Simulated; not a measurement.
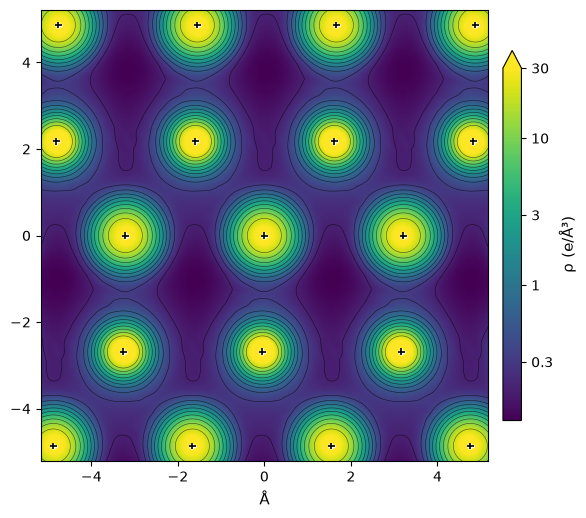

The valence charge density (pseudo) on a plane through atoms (crosses mark nuclei in the plane).

Theory: DFT PBEsol, scalar-relativistic, plane waves, PAW.

Candidates:
A. HfNi, a = 3.21 Å, b = 4.02 Å, c = 5.11 Å, α = 90.00°, β = 107.65°, γ = 90.00°. Space group P2₁/m; a generated structure, not necessarily the stable one; computed without spin polarisation.
B. TlBi2, a = 5.65 Å, b = 5.65 Å, c = 3.32 Å, α = 90.00°, β = 90.00°, γ = 120.00°. Space group P6/mmm; a structure from a database of computed crystals, not necessarily the ambient phase; computed without spin polarisation.

Question: Which candidate gave the map?

Answer: Candidate A: HfNi on the (010) plane of the conventional cell, which holds Hf and Ni. Hf–Ni (2.69 Å): ρ at the midpoint is about 0.32 e/Å³.

Of two timed runs behind this (inputs of 3 to 4 atoms), the shorter took 38 s of wall time and the longer 64 s, on 1 to 2 threads of Intel Xeon Platinum 8259CL (Skylake/Cascade Lake) or Intel Xeon Platinum 8488C (Sapphire Rapids). The hosts were shared, and the program was a development build.
